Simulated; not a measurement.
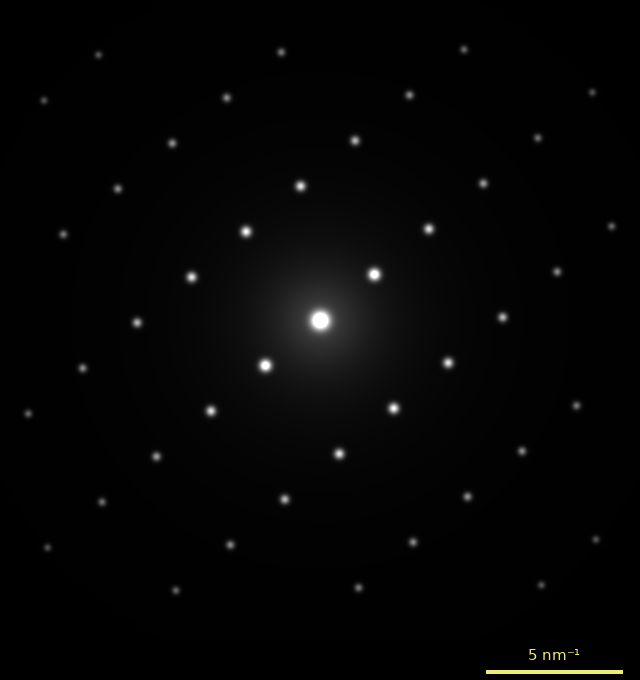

Simulated selected-area electron diffraction pattern (80 kV, kinematic approximation, thin crystal, B = 1 Å² for all atoms).

Phase: K, space group R-3m (No. 166), a = 4.719 Å, c = 34.444 Å (hexagonal axes). Structure: the geometry relaxed with DFT PBE, scalar-relativistic, plane waves, PAW.

```cif
data_structure
_symmetry_space_group_name_H-M 'R-3m:H'
_symmetry_Int_Tables_number 166
_cell_length_a 4.7194
_cell_length_b 4.7194
_cell_length_c 34.4436
_cell_angle_alpha 90.000
_cell_angle_beta 90.000
_cell_angle_gamma 120.000
_cell_volume 664.38
loop_
_atom_site_label
_atom_site_type_symbol
_atom_site_symmetry_multiplicity
_atom_site_Wyckoff_symbol
_atom_site_fract_x
_atom_site_fract_y
_atom_site_fract_z
_atom_site_occupancy
K1 K 3 a 0.00000 0.00000 0.00000 1
K2 K 6 c 0.66667 0.33333 0.11112 1
```

### Measure the pattern against the scale bar and name the zone.

The spots form a rectangular net whose two shortest vectors correspond to d = 3.83 Å and 2.36 Å, 90.0° apart. They index as 0 0 9 and 1 -2 0, so the zone axis is [210] (or an equivalent direction of <210>).

### Which reflections of this zone are missing, and why?

The lattice centring (R) removes all reflections that break −h + k + l = 3n; reflections such as 0 0 3, 0 0 6, 0 0 12 are allowed by the space group alone, but for these atoms absent or too weak to see.

The PBE cell relaxation behind this (3 atoms in its input) took 1.8 min of wall time on one thread (processor not recorded). The program was a development build.
